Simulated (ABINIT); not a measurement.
**Geometry relaxation, with input and output: CaRu2P2 (part 1 of 3)**

System: CaRu2P2 (I4/mmm, 5 atoms in the cell).
Method: Kohn-Sham DFT of a periodic cell, PBEsol, JTH PAW PBE v2.0 (ABINIT 10.8.3).

The structure derives from a Materials Project entry. The run did not end well.

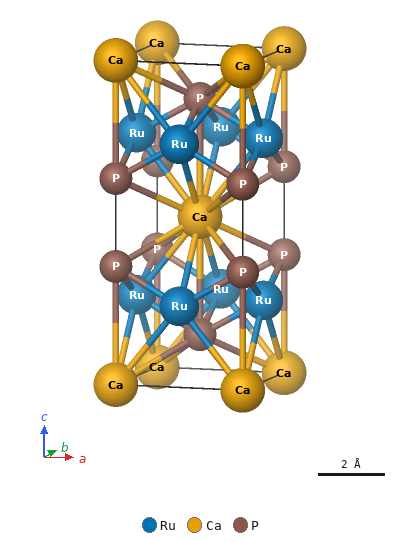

*The structure as given in the input (ball-and-stick view of the cell 2 times as large as that of the calculation, set on its symmetry axes, seen slightly off an axis). An atom can appear more than once, as a periodic image.*

### Input file
```
# Pseudopotentials
pp_dirpath "./"
pseudos "Ru.GGA_PBE-JTH.xml, Ca.GGA_PBE-JTH.xml, P.GGA_PBE-JTH.xml"

# Structure
acell 5.7293535724 5.7293535724 5.7293535724 Angstrom
rprim
    -0.3531458933     0.3531458933     0.8663578683
     0.3531458933    -0.3531458933     0.8663578683
     0.3531458933     0.3531458933    -0.8663578683
ntypat 3
znucl 44 20 15
natom 5
typat 1 1 2 3 3
chkprim 0
chksymtnons 0
tolsym 1.0e-6
xred
            1/4            3/4            1/2
            3/4            1/4            1/2
            0.0            0.0            0.0
   0.3642886000   0.3642886000            0.0
   0.6357114000   0.6357114000            0.0

# Plane-wave basis
ecut 20.0
pawecutdg 40.0
pawxcdev 0
ecutsm 0.5

# k points
kptopt 1
ngkpt 7 7 7
nshiftk 1
shiftk 0.0 0.0 0.0

# Exchange and correlation
ixc -116133

# Bands and occupations
nband 32
occopt 3
tsmear 0.05 eV

# SCF cycle
nstep 80
tolvrs 1.0e-10

# Output
iomode 3
prteig 0
prtebands 0
prtwf 0
prtden 0

# Relaxation
ionmov 2
optcell 2
ntime 50
tolmxf 2.0e-5
dilatmx 1.08
```

Launched with:
```bash
abinit run.abi > log 2>&1
```

### Log
```
.Version 10.8.3 of ABINIT
 Symmetries : space group I4/m m m (#139); Bravais tI (body-center tetrag.)
================================================================================
 Values of the parameters that define the memory need of the present run
     intxc =       0    ionmov =       2      iscf =      17    lmnmax =      18
     lnmax =       6     mgfft =      48  mpssoang =       3    mqgrid =    3001
     natom =       5  nloc_mem =       2    nspden =       1   nspinor =       1
    nsppol =       1      nsym =      16    n1xccc =       1    ntypat =       3
    occopt =       3   xclevel =       2
       mpw =        2969          nfft =      110592          nkpt =          40
 PAW method is used; the additional fine FFT grid is defined by:
   mgfftf=        72    nfftf =    373248
================================================================================
================================================================================

--------------------------------------------------------------------------------
------------- Echo of variables that govern the present computation ------------
--------------------------------------------------------------------------------
 -outvars: echo values of preprocessed input variables --------
            acell      1.0826909130E+01  1.0826909130E+01  1.0826909130E+01 Bohr
              amu      1.01070000E+02  4.00780000E+01  3.09737620E+01
          chkprim           0
      chksymtnons           0
          dilatmx      1.08000000E+00
             ecut      2.00000000E+01 Hartree
           ecutsm      5.00000000E-01 Hartree
           ionmov           2
              ixc     -116133
         kptrlatt        7    0    0      0    7    0      0    0    7
          kptrlen      5.35286990E+01
            natom           5
            nband          32
            ngfft          48      48      48
          ngfftdg          72      72      72
             nkpt          40
            nstep          80
             nsym          16
            ntime          50
           ntypat           3
           occopt           3
          optcell           2
        pawecutdg      4.00000000E+01 Hartree
         pawxcdev           0
           prtden           0
        prtebands           0
           prteig           0
            prtwf           0
            rprim     -3.5314589330E-01  3.5314589330E-01  8.6635786830E-01
                       3.5314589330E-01 -3.5314589330E-01  8.6635786830E-01
                       3.5314589330E-01  3.5314589330E-01 -8.6635786830E-01
          spgroup         139
           tolmxf      2.00000000E-05
           tolsym      1.00000000E-06
           tolvrs      1.00000000E-10
           tsmear      1.83746611E-03 Hartree
            typat      1  1  2  3  3
           useylm           1
           xangst      2.0232976854E+00 -1.2787166636E-16  2.4818352739E+00
                      -1.0370721706E-17  2.0232976854E+00  2.4818352739E+00
                       0.0000000000E+00  0.0000000000E+00  0.0000000000E+00
                      -3.7229041080E-17  5.9626860635E-17  3.6164171894E+00
                       7.3156263681E-17 -3.4070359740E-17  6.3109239061E+00
            xcart      3.8234784965E+00 -2.4164242868E-16  4.6899889572E+00
                      -1.9597823752E-17  3.8234784965E+00  4.6899889572E+00
                       0.0000000000E+00  0.0000000000E+00  0.0000000000E+00
                      -7.0352691571E-17  1.1267843635E-16  6.8340380450E+00
                       1.3824530275E-16 -6.4383648920E-17  1.1925917784E+01
             xred      2.5000000000E-01  7.5000000000E-01  5.0000000000E-01
                       7.5000000000E-01  2.5000000000E-01  5.0000000000E-01
                       0.0000000000E+00  0.0000000000E+00  0.0000000000E+00
                       3.6428860000E-01  3.6428860000E-01  5.5349787917E-18
                       6.3571140000E-01  6.3571140000E-01  9.6589602766E-18
            znucl       44.00000   20.00000   15.00000

================================================================================

 chkinp: Checking input parameters for consistency.

================================================================================
== DATASET  1 ==================================================================

--- !DatasetInfo
iteration_state: {dtset: 1, }
dimensions: {natom: 5, nkpt: 40, mband: 32, nsppol: 1, nspinor: 1, nspden: 1, mpw: 2969, }
cutoff_energies: {ecut:  20.0, pawecutdg:  40.0, }
electrons: {nelect:   5.20000000E+01, charge:   0.00000000E+00, occopt:   3.00000000E+00, tsmear:   1.83746611E-03, }
meta: {optdriver: 0, ionmov: 2, optcell: 2, iscf: 17, paral_kgb: 0, }
...

 Real(R)+Recip(G) space primitive vectors, cartesian coordinates (Bohr,Bohr^-1):
 R(1)= -3.8234785  3.8234785  9.3799779  G(1)=  0.0000000  0.1307710  0.0533050
 R(2)=  3.8234785 -3.8234785  9.3799779  G(2)=  0.1307710  0.0000000  0.0533050
 R(3)=  3.8234785  3.8234785 -9.3799779  G(3)=  0.1307710  0.1307710  0.0000000
 Unit cell volume ucvol=  5.4850313E+02 bohr^3
 Angles (23,13,12)=  1.38640294E+02  1.38640294E+02  5.99237608E+01 degrees

 Coarse grid specifications (used for wave-functions):

 getcut: wavevector=  0.0000  0.0000  0.0000  ngfft=  48  48  48
         ecut(hartree)=     23.328   => boxcut(ratio)=   2.03908

 Fine grid specifications (used for densities):

 getcut: wavevector=  0.0000  0.0000  0.0000  ngfft=  72  72  72
         ecut(hartree)=     46.656   => boxcut(ratio)=   2.16277

--- Pseudopotential description ------------------------------------------------
- pspini: atom type   1  psp file is ./Ru.GGA_PBE-JTH.xml
 Pseudopotential format is: paw10
 basis_size (lnmax)=  6 (lmn_size= 18), orbitals=   0   0   1   1   2   2
 Spheres core radius: rc_sph= 2.21046734
 Shapefunction is SIN type: shapef(r)=[sin(pi*r/rshp)/(pi*r/rshp)]**2
 Radius for shape functions =  2.00219127
 Compensation charge density is not taken into account in XC energy/potential

- pspini: atom type   2  psp file is ./Ca.GGA_PBE-JTH.xml
 Pseudopotential format is: paw10
 basis_size (lnmax)=  6 (lmn_size= 18), orbitals=   0   0   1   1   2   2
 Spheres core radius: rc_sph= 1.91415326
 Shapefunction is SIN type: shapef(r)=[sin(pi*r/rshp)/(pi*r/rshp)]**2
 Radius for shape functions =  1.70813664
 Compensation charge density is not taken into account in XC energy/potential

- pspini: atom type   3  psp file is ./P.GGA_PBE-JTH.xml
 Pseudopotential format is: paw10
 basis_size (lnmax)=  4 (lmn_size=  8), orbitals=   0   0   1   1
 Spheres core radius: rc_sph= 1.60765221
 Shapefunction is SIN type: shapef(r)=[sin(pi*r/rshp)/(pi*r/rshp)]**2
 Radius for shape functions =  1.60765221
 Compensation charge density is not taken into account in XC energy/potential

   4.23442632E+03                                ecore*ucvol(ha*bohr**3)
--------------------------------------------------------------------------------

================================================================================

=== [ionmov= 2] Broyden-Fletcher-Goldfarb-Shanno method (forces)
================================================================================

--- Iteration: ( 1/50) Internal Cycle: (1/1)
--------------------------------------------------------------------------------

---SELF-CONSISTENT-FIELD CONVERGENCE--------------------------------------------

--- !BeginCycle
iteration_state: {dtset: 1, itime: 1, icycle: 1, }
solver: {iscf: 17, nstep: 80, nline: 4, wfoptalg: 10, }
tolerances: {tolvrs: 1.00E-10, }
...

     iter   Etot(hartree)      deltaE(h)  residm     nres2
 ETOT  1  -239.67316350736    -2.397E+02 1.276E+00 6.763E+01
 ETOT  2  -241.95630360155    -2.283E+00 1.008E-01 6.133E+01
 ETOT  3  -241.85931095367     9.699E-02 3.394E-02 6.262E+00
 ETOT  4  -241.85843424884     8.767E-04 1.401E-02 2.216E+00
 ETOT  5  -241.85288000162     5.554E-03 9.298E-03 5.586E-01
 ETOT  6  -241.85255441365     3.256E-04 6.323E-03 6.189E-02
 ETOT  7  -241.85249801731     5.640E-05 4.211E-03 2.022E-03
 ETOT  8  -241.85249964384    -1.627E-06 3.936E-03 4.742E-04
 ETOT  9  -241.85249963130     1.255E-08 2.618E-03 3.453E-05
 ETOT 10  -241.85249960418     2.711E-08 2.632E-03 3.026E-06
 ETOT 11  -241.85249960382     3.630E-10 1.358E-03 2.402E-07
 ETOT 12  -241.85249960345     3.677E-10 1.735E-03 1.335E-08
 ETOT 13  -241.85249960346    -9.607E-12 1.613E-03 2.923E-09
 ETOT 14  -241.85249960346     2.785E-12 2.151E-03 3.420E-10
 ETOT 15  -241.85249960346    -3.240E-12 1.951E-03 1.448E-11

 At SCF step   15       nres2   =  1.45E-11 < tolvrs=  1.00E-10 =>converged.

 Cartesian components of stress tensor (hartree/bohr^3)
  sigma(1 1)=  7.38752541E-05  sigma(3 2)=  0.00000000E+00
  sigma(2 2)=  7.38752541E-05  sigma(3 1)=  0.00000000E+00
  sigma(3 3)=  9.13521563E-05  sigma(2 1)=  0.00000000E+00

--- !ResultsGS
iteration_state: {dtset: 1, itime: 1, icycle: 1, }
comment   : Summary of ground state results
lattice_vectors:
- [ -3.8234785,   3.8234785,   9.3799779, ]
- [  3.8234785,  -3.8234785,   9.3799779, ]
- [  3.8234785,   3.8234785,  -9.3799779, ]
lattice_lengths: [  10.82691,   10.82691,   10.82691, ]
lattice_angles: [138.640, 138.640,  59.924, ] # degrees, (23, 13, 12)
lattice_volume:   5.4850313E+02
convergence: {deltae: -3.240E-12, res2:  1.448E-11, residm:  1.951E-03, diffor: null, }
etotal    :  -2.41852500E+02
entropy   :   0.00000000E+00
fermie    :   3.91274313E-01
cartesian_stress_tensor: # hartree/bohr^3
- [  7.38752541E-05,   0.00000000E+00,   0.00000000E+00, ]
- [  0.00000000E+00,   7.38752541E-05,   0.00000000E+00, ]
- [  0.00000000E+00,   0.00000000E+00,   9.13521563E-05, ]
pressure_GPa:  -2.3449E+00
xred      :
- [  2.5000E-01,   7.5000E-01,   5.0000E-01, Ru]
- [  7.5000E-01,   2.5000E-01,   5.0000E-01, Ru]
- [  0.0000E+00,   0.0000E+00,   0.0000E+00, Ca]
- [  3.6429E-01,   3.6429E-01,   5.5350E-18,  P]
- [  6.3571E-01,   6.3571E-01,   9.6590E-18,  P]
cartesian_forces: # hartree/bohr
- [  1.81481180E-19,   3.54953528E-19,  -3.36402031E-31, ]
- [  1.81481180E-19,   3.54953528E-19,  -8.41005077E-31, ]
- [  1.81481180E-19,   3.54953528E-19,  -0.00000000E+00, ]
- [  3.01440250E-19,   4.74912598E-19,   4.72360280E-03, ]
- [ -8.45883791E-19,  -1.53977318E-18,  -4.72360280E-03, ]
force_length_stats: {min:   3.98657028E-19, max:   4.72360280E-03, mean:   1.88944112E-03, }
...

 Integrated electronic density in atomic spheres:
 ------------------------------------------------
 Atom  Sphere_radius  Integrated_density
    1        2.21047         13.86734867
    2        2.21047         13.86734867
    3        1.91415          7.43010984
    4        1.60765          1.56386496
    5        1.60765          1.56386496

---OUTPUT-----------------------------------------------------------------------

 Cartesian coordinates (xcart) [bohr]
  3.82347849650738E+00 -2.41642428676927E-16  4.68998895721411E+00
 -1.95978237518953E-17  3.82347849650738E+00  4.68998895721411E+00
  0.00000000000000E+00  0.00000000000000E+00  0.00000000000000E+00
 -7.03526915712966E-17  1.12678436348326E-16  6.83403804495595E+00
  1.38245302751902E-16 -6.43836489196161E-17  1.19259177839005E+01
 Reduced coordinates (xred)
  2.50000000000000E-01  7.50000000000000E-01  5.00000000000000E-01
  7.50000000000000E-01  2.50000000000000E-01  5.00000000000000E-01
  0.00000000000000E+00  0.00000000000000E+00  0.00000000000000E+00
  3.64288600000000E-01  3.64288600000000E-01  5.53497879165429E-18
  6.35711400000000E-01  6.35711400000000E-01  9.65896027658526E-18
 Cartesian forces (fcart) [Ha/bohr]; max,rms= 4.72360E-03 1.72482E-03 (free atoms)
  1.81481180299544E-19  3.54953527895822E-19 -3.36402030971775E-31
  1.81481180296243E-19  3.54953527894584E-19 -8.41005077429437E-31
  1.81481180298306E-19  3.54953527896235E-19 -0.00000000000000E+00
  3.01440250121079E-19  4.74912597719007E-19  4.72360280314065E-03
 -8.45883791015173E-19 -1.53977318140565E-18 -4.72360280314065E-03
 Gradient of E wrt nuclear positions in reduced coordinates (gred)
 -6.63267790769866E-19  6.63267790776177E-19 -2.05104657156835E-18
 -6.63267790773022E-19  6.63267790788799E-19 -2.05104657155573E-18
 -6.63267790779333E-19  6.63267790779333E-19 -2.05104657156204E-18
 -4.43072899699905E-02 -4.43072899699905E-02  4.43072899699905E-02
  4.43072899699905E-02  4.43072899699905E-02 -4.43072899699905E-02
 Scale of Primitive Cell (acell) [bohr]
  1.08269091303274E+01  1.08269091303274E+01  1.08269091303274E+01
 Real space primitive translations (rprimd) [bohr]
 -3.82347849650738E+00  3.82347849650738E+00  9.37997791442822E+00
  3.82347849650738E+00 -3.82347849650738E+00  9.37997791442822E+00
  3.82347849650738E+00  3.82347849650738E+00 -9.37997791442822E+00
 Unitary Cell Volume (ucvol) [Bohr^3]=  5.48503131278485E+02
 Angles (23,13,12)= [degrees]
  1.38640293637219E+02  1.38640293637219E+02  5.99237608002974E+01
 Lengths [Bohr]
  1.08269091296487E+01  1.08269091296487E+01  1.08269091296487E+01
 Stress tensor in cartesian coordinates (strten) [Ha/bohr^3]
  7.38752540693360E-05  0.00000000000000E+00  0.00000000000000E+00
  0.00000000000000E+00  7.38752540693291E-05  0.00000000000000E+00
  0.00000000000000E+00  0.00000000000000E+00  9.13521562533361E-05
 Total energy (etotal) [Ha]= -2.41852499603462E+02

--- Iteration: ( 2/50) Internal Cycle: (1/1)
```

The PBEsol cell relaxation behind this (5 atoms in its input) was stopped at its time limit after 23 min of wall time on one thread of Intel Xeon Platinum 8375C (Ice Lake). The host was shared with other jobs, which can slow a run.
